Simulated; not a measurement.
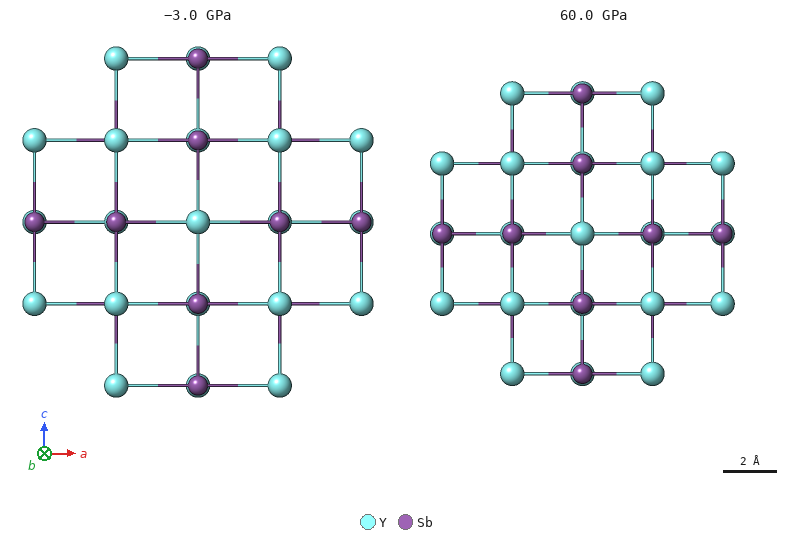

A crystal of YSb (set up in Fm-3m), relaxed (cell and atoms) at several target pressures. The picture shows the first and the last member. A ball-and-stick model of the conventional cell (4 times the calculation's cell), seen along the b axis. Lengths and directions refer to the drawn axes.

Computed with an electronic-structure code: DFT PBEsol, scalar-relativistic, plane waves, PAW. Set-up: plane-wave cutoff 420 eV; k-point mesh 12 × 12 × 12 at −3.0 to 15.0, 14 × 14 × 14 at 30.0 and 60.0 GPa; occupations gaussian; smearing width 0.1 eV; no spin polarisation; cell and atoms relaxed; force threshold 0.008 eV/Å.

| pressure (GPa) | volume (Å³/atom) | a (Å) |
| --- | --- | --- |
| −3.0 | 30.110 | 6.222 |
| 0.0 | 28.611 | 6.117 |
| 3.0 | 27.439 | 6.032 |
| 8.0 | 25.887 | 5.916 |
| 15.0 | 24.261 | 5.790 |
| 30.0 | ? | ? |
| 60.0 | 19.010 | 5.338 |

> Fill in the missing row.

Murnaghan's form V = V₀(1 + B′P/B₀)^(−1/B′), with V₀ = 28.611 Å³ from the row at zero pressure, fits the other rows with B₀ = 66.4 GPa and B′ = 3.49 (largest miss 0.057 Å³). At 30.0 GPa it gives 28.611 × (1 + 3.49 × 30.0/66.4)^(−1/3.49) = 21.814 Å³ per atom. The calculation gives 21.866 Å³/atom (a = 5.593 Å). The estimate is 0.052 Å³/atom too low. From the first member to the last: Sb–Y 3.111 → 2.669 Å.

The whole series:

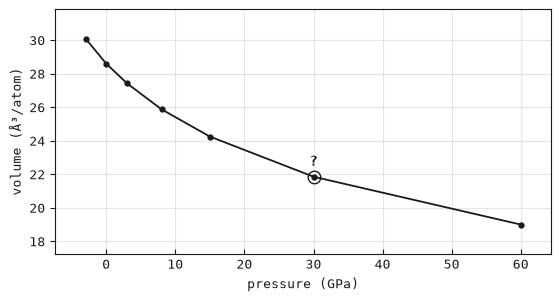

Whether another phase lies lower wasn't checked.

Time and hardware: 7 of the runs behind this (inputs of 2 atoms) took 11 to 23 s of wall time each (median 13 s), on one thread of Arm Neoverse V2. Among them: PBEsol cell relaxation, 16 s. Launch command: `dft run input.yaml --threads 1 --pin off --max-ram 2560MiB --backend cpu --events-out ev --progress --plain --runs-dir out`. The hosts were shared, and the program was a development build.
